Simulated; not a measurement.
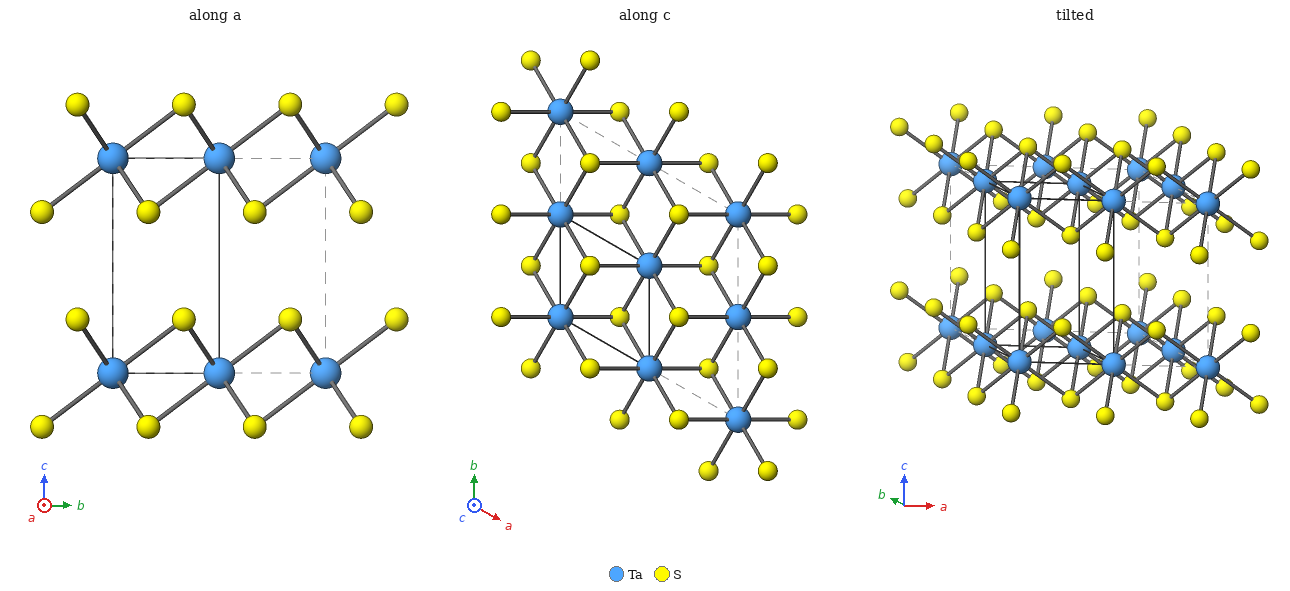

A ball-and-stick rendering, viewed along the a axis, along the c axis and slightly off an axis. Solid lines give the conventional unit cell, repeated here 2×2×1 times. A few atoms beyond the faces are included.

In words:

The solid is TaS2. Space group: P-3m1 (No. 164). Lattice: primitive hexagonal. Structure type: cadmium iodide (CdI₂, 1T) type. Counting shared atoms by their share gives 1 Ta, 2 S, or 3 atoms. Around each Ta lie six S in an octahedral arrangement. Around each S lie three Ta in a trigonal pyramidal arrangement. Not all metal-metal contacts are counted. The bonds build TaS2 layers parallel to (001).

The initial geometry was a structure as deposited in the Crystallography Open Database. The cell was then strained or its atoms displaced on purpose. It was run through an electronic-structure code as a DFT input.

At this level of theory the run's own cell isn't at rest (force components up to 0.6 eV/Å), so its distances can differ from those at equilibrium, the more so the softer the solid.

The run behind this (3 atoms in its input) took 3.7 s of wall time on one thread of Arm Neoverse V2, with a peak memory of 0.38 GiB. Launch command: `dft run input.yaml --threads 1 --pin off --max-ram 4096MiB --backend cpu --events-out ev --progress --plain --runs-dir out`. The host was shared, and the program was a development build.
